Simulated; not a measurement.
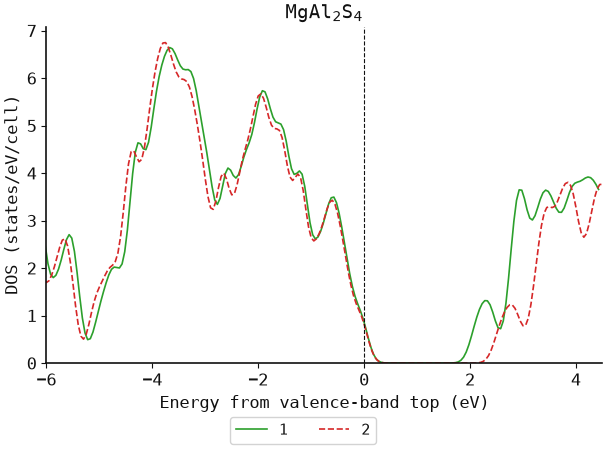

Total densities of states of MgAl2S4, space group R-3m, 7 atoms in the cell, by two methods on the same cell. The curves are built from the levels of the k mesh with Gaussians 0.3 eV wide, which also blur the band edges. Each is counted from its own valence-band top.

### Which curve is which? The methods: r2SCAN, PBE.

1 is PBE; 2 is r2SCAN. PBE gives a gap of 2.04 eV and r2SCAN gives a gap of 2.49 eV.

Settings. PBE: DFT, PBE, plane waves, PAW, no spin polarisation, 8×8×8 k mesh, 420 eV cutoff, Fermi-Dirac smearing of 0.02 eV. r2SCAN: DFT, r2SCAN, plane waves, PAW, no spin polarisation, 8×8×8 k mesh, 500 eV cutoff.

Cost: of two timed runs behind this (inputs of 7 atoms), the shorter took 5.8 s of wall time and the longer 10 s, on 4 threads of Arm Neoverse V1. The hosts were shared with other jobs. The program was a development build.
